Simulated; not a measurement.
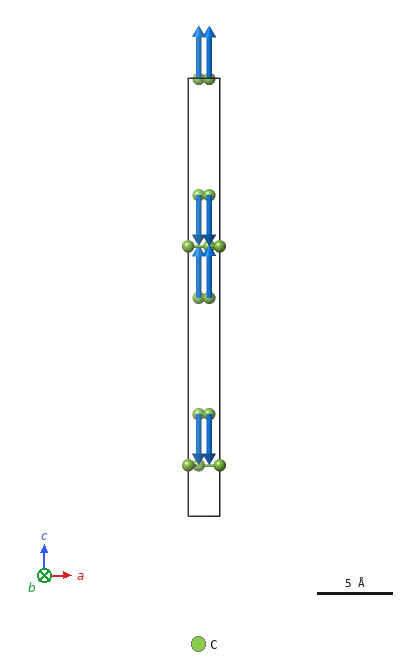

This is a relaxation of solid C (set up in P6_3mc). The starting structure is drawn; blue arrows show the displacements (the part carried along by the change of the cell is left out), magnified 30 times.

The picture is a ball-and-stick view of the cell of the calculation, seen along the b axis.

Theory: DFT LDA, scalar-relativistic, plane waves, PAW.

Input
```yaml
crystal:
  lattice:
    - [2.4562499605, 0.0, 0.0]
    - [-1.2281249803, 2.1271748638, 0.0]
    - [0.0, 0.0, 29.4918787]
  atoms:
    - { symbol: C, position: [0.66666667, 0.33333333, 0.9983718] }
    - { symbol: C, position: [0.66666667, 0.33333333, 0.49837191] }
    - { symbol: C, position: [0.66666667, 0.33333333, 0.73278795] }
    - { symbol: C, position: [0.66666667, 0.33333333, 0.23279033] }
    - { symbol: C, position: [0.0, 0.0, 0.61583799] }
    - { symbol: C, position: [0.33333333, 0.66666667, 0.23278795] }
    - { symbol: C, position: [0.0, 0.0, 0.11583799] }
    - { symbol: C, position: [0.66666667, 0.33333333, 0.61584001] }
    - { symbol: C, position: [0.33333333, 0.66666667, 0.73279033] }
    - { symbol: C, position: [0.33333333, 0.66666667, 0.11584001] }
    - { symbol: C, position: [0.33333333, 0.66666667, 0.4983718] }
    - { symbol: C, position: [0.33333333, 0.66666667, 0.99837191] }
basis:
  ecutwfc: 420
kpoints:
  mp_grid: { grid: [18, 18, 2] }
hamiltonian:
  xc: lda
scf:
  occupations: { method: gaussian, width: 0.1 }
output:
  forces: true
  stress: true
  eigenvalues: true
relax:
  adjacent_minimum: "off"
  f_tol: 0.005
  max_steps: 80
  cell: { stress_tol: 0.05 }
```

Launched with:
```bash
dft run input.yaml --threads 4 --pin off --max-ram 12288MiB --backend cpu --events-out ev --progress --plain --runs-dir out
```

**What did the optimiser do to the structure, and how much energy did it gain?**

The largest moves relative to the cell, 0.12 Å, are those of C1, C2, C11 and C12. C12 goes along +c. The volume changes by −1.5 %, with a = b 2.456 → 2.445 Å (−0.5 %), c 29.492 → 29.325 Å (−0.6 %). Some distances before and after: C1–C12 1.418 → 1.412 Å. Within 0.06 Å the space group is P6_3/mmc at the start and P6_3/mmc at the end; at a tighter tolerance it can be lower. After 8 accepted moves (10 points after the start) the energy has fallen by 2.2 meV per atom. Largest force component: 0.021 eV/Å at the start, 0.00016 eV/Å at the end. Pressure: −2.79 GPa at the start and 0.01 GPa at the end. The SCF was repeated twice at an unchanged geometry on a basis and grid sized afresh for the cell, which shifted the energy by 0.5 meV per atom at most. Cost: 87 s on 4 threads of Oxide Virtual Turin-like Processor (Zen 5), with other jobs on the host, peak memory 0.69 GiB.

Limits of the set-up: without a dispersion correction the spacing of layers or molecules that only dispersion holds together is unreliable.
